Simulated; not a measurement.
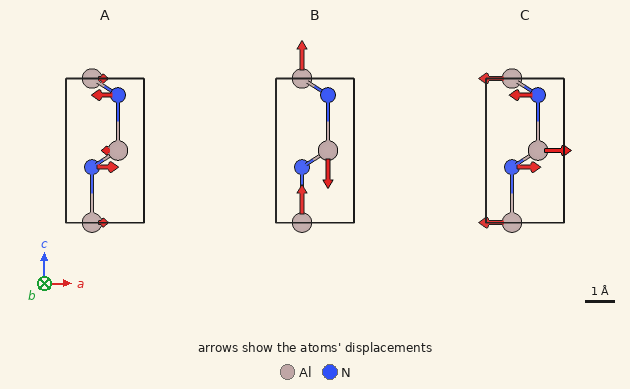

Three optical modes of a crystal of AlN at the zone centre, in no order (one member of each degenerate set). Displacements are drawn as red arrows; their common scale and sign are arbitrary. The picture is a ball-and-stick view of the cell of the calculation, seen along the b axis.

These are results of an electronic-structure code, DFT PBE, scalar-relativistic, plane waves, PAW, not measurements. Settings: plane-wave cutoff 420 eV; k-point mesh 12 × 12 × 6; occupations gaussian; smearing width 0.05 eV; no spin polarisation.

Frequencies are those without the non-analytic (LO–TO) term.

**Order them from the lowest to the highest frequency (imaginary ones first).**

C (239 cm⁻¹), B (534 cm⁻¹), A (667 cm⁻¹). C, E₂: All motion is along a; atoms of one kind move against one another, with no net shift of any sublattice; it mainly bends the Al–N bonds; the kinetic energy is shared as Al 71 %, N 29 %. B, B₁: The N atoms hardly move; all motion is along c; atoms of one kind move against one another, with no net shift of their sublattice; it stretches the Al–N bonds (1.92 Å). A, E₂: All motion is along a; atoms of one kind move against one another, with no net shift of any sublattice; it stretches short Al–N bonds (1.89 Å); the kinetic energy is shared as N 71 %, Al 29 %.

Cost: the PBE phonon run behind this needed 48 s of wall time on 2 threads of Intel Xeon at 2.5 GHz (Skylake/Cascade Lake), with a peak memory of 0.48 GiB. Command: `dft run input.yaml --threads 2 --pin off --max-ram 5120MiB --backend cpu --events-out ev --progress --plain --runs-dir out`. The host was shared, so the time is rough. The program was a development build.
